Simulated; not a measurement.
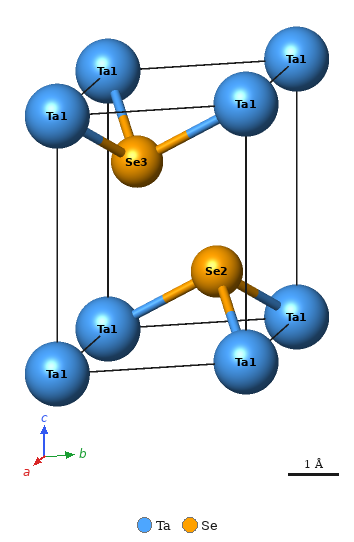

**Figure 1.** The structure as given in the input (ball-and-stick view of the cell of the calculation, seen slightly off an axis; atoms are numbered from 1 in the order of the input). Near neighbours in the crystal (not all of them lie inside the picture): Ta has 6 Se at 2.66 Å; Se has 3 Ta at 2.66 Å.

**TaSe₂: a changed input and its effect**

System: TaSe₂ (3 atoms in the cell).
Method of run A: DFT PBEsol, scalar-relativistic, plane waves, PAW, no spin polarisation.

The structure was made by swapping elements on the sites of another compound; it need not be a known phase. Text and figures count atoms from 1; the logs count them from 0 in places.

**The input, run A**
```yaml
crystal:
  lattice:
    - [3.9762223323, 0.0, 0.0]
    - [-1.9881111661, 3.4435095509, 0.0]
    - [0.0, 0.0, 5.4048426902]
  atoms:
    - { symbol: Ta, position: [0.0, 0.0, 0.0] }
    - { symbol: Se, position: [0.3333333333, 0.6666666667, 0.25] }
    - { symbol: Se, position: [0.6666666667, 0.3333333333, 0.75] }
basis:
  ecutwfc: 420
kpoints:
  mp_grid: { grid: [6, 6, 4] }
hamiltonian:
  xc: pbesol
scf:
  occupations: { method: gaussian, width: 0.1 }
output:
  forces: true
  stress: true
  eigenvalues: true
```

Hardware: 1 thread of an Arm (aarch64) CPU, shared host.

**Output, shortened to warnings, some set-up lines, iterations and results (run A)**
```
Basis set: ecut = 420 eV, 1471 PW (Γ), exchange–correlation on 54×54×80 points (8 copies of the dense FFT grid, shifted against one another)
Symmetry: 12 space group operations
k-points: 24 of 144
Initial density: superposition of atomic densities (neutral atoms: chi_scale 0, normalization atom), corrected by the library's trained network
[...]
SCF iter   1: F=—  HF=-20656.188763 eV  |F-HF|=—  |Δ(HF+E_count)|=         —  Δρ=4.03e-3  dr2=7.34e-3  ethr=1.77e-3  ⟨swp⟩=5.8  Hψ=2676  notcnv=0
SCF iter   2: F=—  HF=-20656.189055 eV  |F-HF|=—  |Δ(HF+E_count)|=   2.93e-4  Δρ=1.06e-3  dr2=1.59e-3  ethr=1.63e-5  ⟨swp⟩=2.0  Hψ=1365  notcnv=0
SCF iter   3: F=—  HF=-20656.188643 eV  |F-HF|=—  |Δ(HF+E_count)|=   4.12e-4  Δρ=4.61e-4  dr2=2.08e-4  ethr=3.54e-6  ⟨swp⟩=2.0  Hψ=1171  notcnv=0
SCF iter   4: F=—  HF=-20656.188535 eV  |F-HF|=—  |Δ(HF+E_count)|=   1.08e-4  Δρ=1.68e-4  dr2=2.35e-5  ethr=4.62e-7  ⟨swp⟩=2.0  Hψ=1156  notcnv=0
SCF iter   5: F=—  HF=-20656.188535 eV  |F-HF|=—  |Δ(HF+E_count)|=   1.35e-7  Δρ=5.55e-5  dr2=2.46e-6  ethr=5.23e-8  ⟨swp⟩=2.0  Hψ=1170  notcnv=0
SCF iter   6: F=—  HF=-20656.188535 eV  |F-HF|=—  |Δ(HF+E_count)|=   6.36e-7  Δρ=1.25e-5  dr2=1.18e-7  ethr=5.46e-9  ⟨swp⟩=2.0  Hψ=1163  notcnv=0
SCF iter   7: F=-20656.188535 eV  HF=-20656.188535 eV  |F-HF|=3.37e-9  |Δ(HF+E_count)|=   9.70e-9  Δρ=3.14e-6  dr2=9.37e-9  ethr=2.22e-10  ⟨swp⟩=4.0  Hψ=2203  notcnv=0
SCF 1 converged in 7 iterations: F = -20656.188535 eV  dr2 = 9.37e-9
SCF converged after 7 iterations
Free energy (F): -20656.188535 eV
Harris-Foulkes:  -20656.188535 eV  (|F-HF|=3.37e-9)
Internal energy: -20656.174601 eV  (E = F + TS)
E sigma→0 (E₀):  -20656.181568 eV
Entropy (-TS):   -0.013934 eV (-4.645 meV/atom)
Fermi energy:    10.022202 eV
--- Per-component energies (eV) ---
  E_band       = -953.971311
  E_kinetic    = 597.349237
  E_local      = -5785.912496  (includes V_loc(G=0)·N_el)
  E_nonlocal   = -1169.035245
  E_hartree    = 2739.592436
  E_xc         = -421.050544
  E_vxc        = -396.637421  (∫ρ·V_xc dr)
  E_paw        = -12007.613800  (= ΣΔE_a)
  E_vpaw       = 321.079204  (= ΣTr[D̂ρ^β])
  E_aug_tail   = -0.001043  (compensation charges beyond the density's cutoff)
  E_ewald      = -4611.733693
  E_core_change = 2.230547  (= ΣΔE_core)
  E_smearing   = -0.013934  (= −TS)
  E_closure    = -0.000000  (closes the sum)
  Σ components = -20656.188535   (vs F -20656.188535, Δ=0.00e0)
--- Forces (eV/Å), atoms counted from 1 ---
  atom   1  Ta    -0.00000000    -0.00000000     0.00000000
  atom   2  Se    -0.00000000     0.00000000     0.35874707
  atom   3  Se     0.00000000    -0.00000000    -0.35874707
  max |Σ_I F_I| component: 3.47e-18 eV/Å
--- Stress (GPa, compression-positive) ---
      -13.184392       0.000000       0.000000
        0.000000     -13.184392      -0.000000
        0.000000      -0.000000       3.330347
  P = ⅓ Tr σ = -7.6795 GPa (-76.795 kbar)
```

Run B used a changed input.

**The two runs side by side**

| quantity | run A | run B |
| --- | --- | --- |
| outcome | converged | converged |
| free energy per atom (eV) | −6885.3962 | −6885.3826 |
| energy per atom, smearing taken to zero (eV) | −6885.3939 | −6885.3782 |
| gap on the mesh (eV) | 0.00 | 0.00 |
| pressure (GPa) | −7.68 | −7.49 |
| largest force (eV/Å) | 0.359 | 0.354 |
| SCF iterations | 7 | 8 |
| irreducible k-points | 24 | 131 |
| plane waves at Γ | 1471 | 1471 |
| wall time (shared host) | 3.2 s | 18 s |

Which change of the input explains these differences?

The change (lines with − go, lines with + come):
```diff
-  mp_grid: { grid: [6, 6, 4] }
+  mp_grid: { grid: [12, 12, 8] }
+  populations: true
```

The free energy of run B is 13.5 meV per atom higher, which measures how much it depends on this numerical setting. The pressure goes from −7.68 to −7.49 GPa. The SCF takes 8 iterations against 7. The irreducible k-points go from 24 to 131.

**Output, shortened to warnings, some set-up lines, iterations and results (run B)**
```
Basis set: ecut = 420 eV, 1471 PW (Γ), exchange–correlation on 54×54×80 points (8 copies of the dense FFT grid, shifted against one another)
Symmetry: 12 space group operations
k-points: 131 of 1152
Initial density: superposition of atomic densities (neutral atoms: chi_scale 0, normalization atom), corrected by the library's trained network
[...]
SCF iter   1: F=—  HF=-20656.148237 eV  |F-HF|=—  |Δ(HF+E_count)|=         —  Δρ=3.95e-3  dr2=7.18e-3  ethr=1.77e-3  ⟨swp⟩=5.6  Hψ=14619  notcnv=0
SCF iter   2: F=—  HF=-20656.148344 eV  |F-HF|=—  |Δ(HF+E_count)|=   1.06e-4  Δρ=1.09e-3  dr2=1.71e-3  ethr=1.60e-5  ⟨swp⟩=2.0  Hψ=7441  notcnv=0
SCF iter   3: F=—  HF=-20656.147995 eV  |F-HF|=—  |Δ(HF+E_count)|=   3.48e-4  Δρ=4.89e-4  dr2=2.35e-4  ethr=3.80e-6  ⟨swp⟩=2.0  Hψ=6361  notcnv=0
SCF iter   4: F=—  HF=-20656.147917 eV  |F-HF|=—  |Δ(HF+E_count)|=   7.76e-5  Δρ=2.83e-4  dr2=1.18e-4  ethr=5.22e-7  ⟨swp⟩=2.0  Hψ=6362  notcnv=0
SCF iter   5: F=—  HF=-20656.147904 eV  |F-HF|=—  |Δ(HF+E_count)|=   1.36e-5  Δρ=1.31e-4  dr2=3.00e-5  ethr=2.62e-7  ⟨swp⟩=1.9  Hψ=4088  notcnv=0
SCF iter   6: F=—  HF=-20656.147911 eV  |F-HF|=—  |Δ(HF+E_count)|=   7.23e-6  Δρ=4.91e-5  dr2=3.26e-6  ethr=6.67e-8  ⟨swp⟩=2.0  Hψ=4429  notcnv=0
SCF iter   7: F=—  HF=-20656.147911 eV  |F-HF|=—  |Δ(HF+E_count)|=   5.41e-7  Δρ=1.13e-5  dr2=1.02e-7  ethr=7.24e-9  ⟨swp⟩=2.1  Hψ=4803  notcnv=0
SCF iter   8: F=-20656.147911 eV  HF=-20656.147911 eV  |F-HF|=8.91e-10  |Δ(HF+E_count)|=   1.81e-8  Δρ=1.47e-6  dr2=2.11e-9  ethr=2.22e-10  ⟨swp⟩=4.0  Hψ=11244  notcnv=0
SCF 1 converged in 8 iterations: F = -20656.147911 eV  dr2 = 2.11e-9
SCF converged after 8 iterations
Free energy (F): -20656.147911 eV
Harris-Foulkes:  -20656.147911 eV  (|F-HF|=8.91e-10)
Internal energy: -20656.121017 eV  (E = F + TS)
E sigma→0 (E₀):  -20656.134464 eV
Entropy (-TS):   -0.026893 eV (-8.964 meV/atom)
Fermi energy:    9.975023 eV
--- Per-component energies (eV) ---
  E_band       = -953.758220
  E_kinetic    = 597.500244
  E_local      = -5786.116561  (includes V_loc(G=0)·N_el)
  E_nonlocal   = -1169.070857
  E_hartree    = 2739.741877
  E_xc         = -421.074041
  E_vxc        = -396.665561  (∫ρ·V_xc dr)
  E_paw        = -12007.597490  (= ΣΔE_a)
  E_vpaw       = 321.111962  (= ΣTr[D̂ρ^β])
  E_aug_tail   = -0.001043  (compensation charges beyond the density's cutoff)
  E_ewald      = -4611.733693
  E_core_change = 2.230547  (= ΣΔE_core)
  E_smearing   = -0.026893  (= −TS)
  E_closure    = 0.000000  (closes the sum)
  Σ components = -20656.147911   (vs F -20656.147911, Δ=0.00e0)
--- Forces (eV/Å), atoms counted from 1 ---
  atom   1  Ta    -0.00000000     0.00000000    -0.00000000
  atom   2  Se    -0.00000000     0.00000000     0.35407462
  atom   3  Se     0.00000000    -0.00000000    -0.35407462
  max |Σ_I F_I| component: 5.55e-17 eV/Å
--- Stress (GPa, compression-positive) ---
      -12.839333       0.000000       0.000000
        0.000000     -12.839333      -0.000000
        0.000000      -0.000000       3.211773
  P = ⅓ Tr σ = -7.4890 GPa (-74.890 kbar)
--- Löwdin populations: 3 sites ---
  site symbol       q [e]
     0     Ta     12.2957
     1     Se     16.2695
     2     Se     16.2695
  spilling = 0.003672 (of n_electrons = 45.000000)
```

For both runs: Spin–orbit coupling is left out, which matters for Ta.
